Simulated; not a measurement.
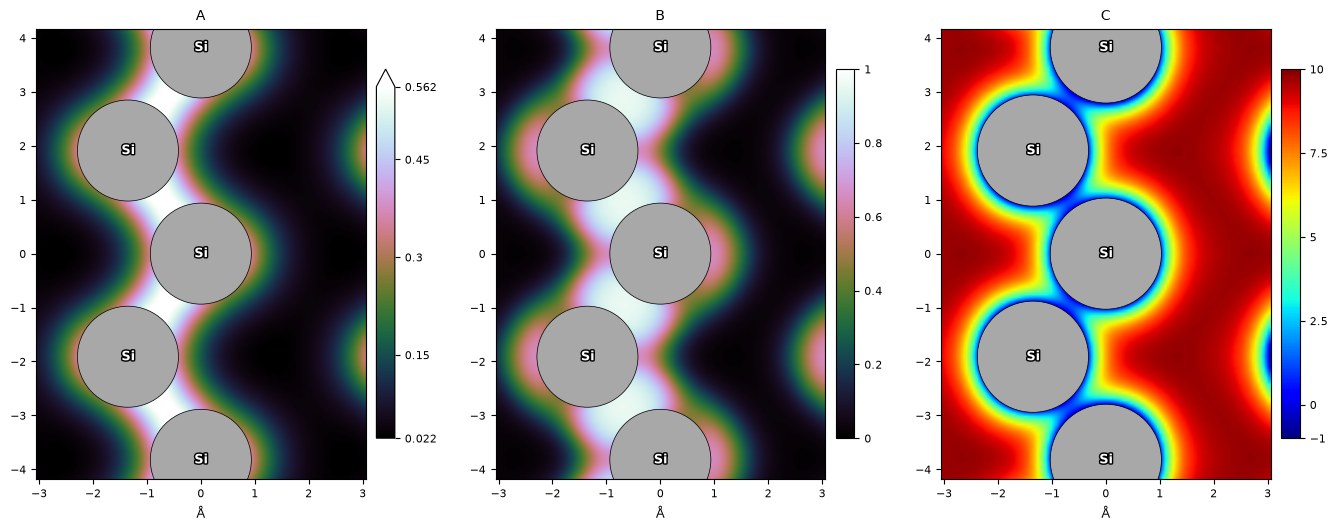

Si: 3 fields on the (110) plane of the conventional cell, with unlabelled colour scales. Grey discs cover the atomic cores.

Space group Fd-3m; a structure from a database of computed crystals, not necessarily the ambient phase; computed pressure about 4 GPa in this cell.

The calculation used an electronic-structure code, Kohn-Sham DFT of a periodic cell, rPW86-PBE with rVV10, built-in PAW.

Input

```
crystal:
  lattice:
    - [0.0, 2.7035831784, 2.7035831784]
    - [2.7035831784, 0.0, 2.7035831784]
    - [2.7035831784, 2.7035831784, 0.0]
  atoms:
    - { symbol: Si, position: [0.5, 0.5, 0.5] }
    - { symbol: Si, position: [0.75, 0.75, 0.75] }
hamiltonian:
  xc: { exchange: rpw86, correlation: pbe }
  pseudopotentials: { kind: paw }
  dispersion: rvv10
kpoints:
  mp_grid: { grid: [8, 8, 8] }
scf:
  occupations: { method: fermi_dirac, width: 0.05 }
output:
  forces: true
  stress: true
  eigenvalues: true
  write_density: true
  write_potential: true
  elf: true
  volumetric_format: npy
```

Command:

```sh
dft run input.yaml --threads 2 --pin off --max-ram 5120MiB --backend cpu --events-out ev --progress --plain --runs-dir out
```

Below, planes, directions and counts refer to the conventional cell (a = 5.41 Å, b = 5.41 Å, c = 5.41 Å, α = 90.00°, β = 90.00°, γ = 90.00°).

Match the panels to the quantities (electron localisation function, electrostatic potential energy of an electron and valence pseudo-density).

Answer. Panel A: valence pseudo-density. Panel B: electron localisation function. Panel C: electrostatic potential energy of an electron (low next to the atoms, rising into the space between them). From the grid: Si–Si (2.34 Å): ρ at the midpoint is about 0.58 e/Å³; the ELF peaks at about 0.95 between the atoms (a covalent bond).

The run behind this (2 atoms in its input) took 1.9 s of wall time on 2 threads of Intel Xeon at 2.7 GHz, with a peak memory of 0.33 GiB. The host was shared, so the time is rough. The program was a development build.
